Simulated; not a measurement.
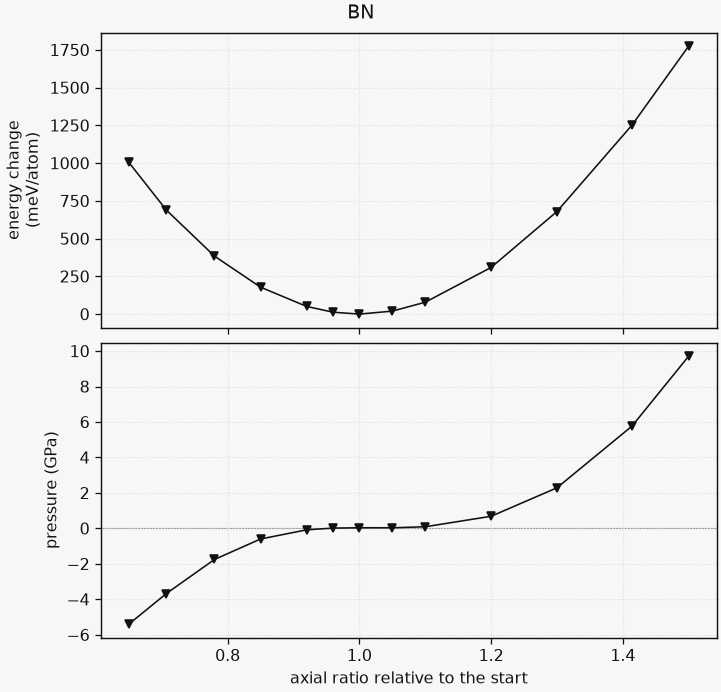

Plotted: energy change and pressure against relative axial ratio for BN, space group F-43m (No. 216).

The given structure:
```
CELL_PARAMETERS angstrom
0.00000 1.80481 1.80481
1.80481 0.00000 1.80481
1.80481 1.80481 0.00000
ATOMIC_POSITIONS crystal
B 0.00000 0.00000 0.00000
N 0.75000 0.75000 0.75000
```

Computed with an electronic-structure code: deformation of a crystal at fixed volume, lengths along the axis scaled against those across it, fractional coordinates fixed, by plane-wave density functional theory with PAW datasets, free energies less that of the undisturbed cell, pressure positive in compression; scalar-relativistic. Level: r2SCAN, no spin polarisation.

| setting | value |
| --- | --- |
| wave cutoff | 500 eV |
| k mesh | 12×12×12 |
| occupations | Gaussian |
| smearing width | 0.05 eV |
| k shift | (0, 0, 0) (mesh steps) |
| start | relaxed |
| path | tetragonal |
| axis direction | (0, 0, 1) (Cartesian unit vector) |

Where does the curve of the energy change have its lowest point?

The lowest computed point is at relative axial ratio 1.000 (0 meV/atom).

Read off the course of the pressure.

It rises from −5.4 GPa at relative axial ratio 0.650 to 9.7 GPa at 1.500, and changes sign near 0.95.

Time and hardware: 13 of the runs behind this (r2SCAN single point; inputs of 2 atoms) needed 0.91 to 2.5 s of wall time each (median 1.9 s), on one thread of Intel Xeon 6975P-C (Granite Rapids). Launch command: `dft run input.yaml --threads 1 --pin off --max-ram 2560MiB --backend cpu --events-out ev --progress --plain --runs-dir out`. The hosts were shared, so the times are rough. The program was a development build.
